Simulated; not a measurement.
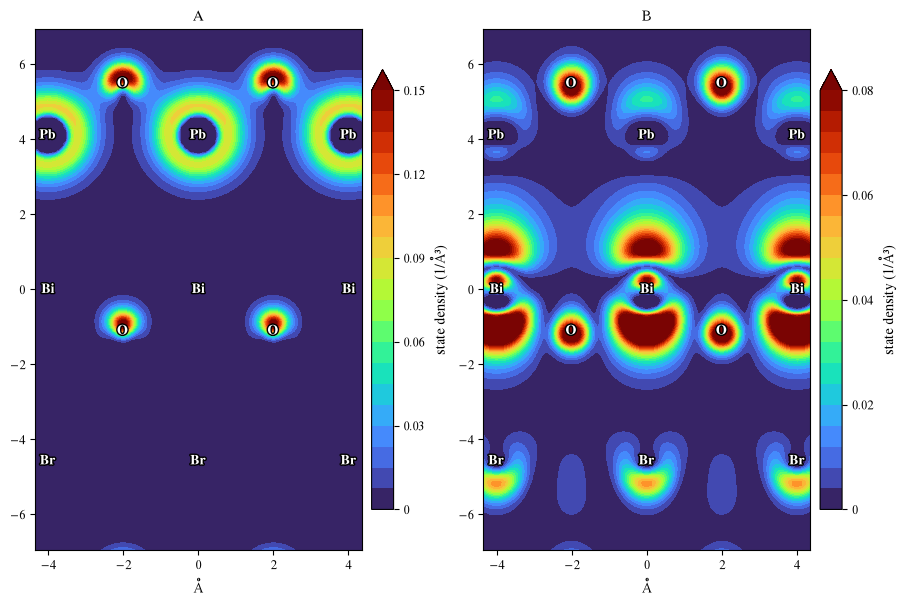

BiPbBrO2: densities of the states in two energy windows, on the (100) plane of the conventional cell.

Space group I4mm; not relaxed (largest force 0.7 eV/Å); the calculation finds a residual pressure of about −6 GPa at this fixed cell. Spin-orbit coupling, left out here, splits and shifts the levels of such heavy elements, by tenths of an eV up to several eV. The cell comes from a database of computed structures, not from a measurement.

The calculation used DFT LDA, scalar-relativistic, plane waves, PAW.

In a PAW calculation such maps are meaningful between the atoms, not at the nuclei.

### Match the panels to the energy ranges (zero at the valence-band maximum): −7.2 to −5.9 eV and +1.7 to +2.3 eV.

Panel A: −7.2 to −5.9 eV, a separate group of bands, mainly Pb 6s (65 %) and O 2p (20 %).
Panel B: +1.7 to +2.3 eV, the bottom of the conduction band, mainly Bi 6p (65 %) and Pb 6p (10 %).
The characters are Löwdin shares on a minimal set of atomic orbitals.

Run time: 17 s on 2 threads of Arm Neoverse N1, with other jobs on the host, peak memory 0.43 GiB.
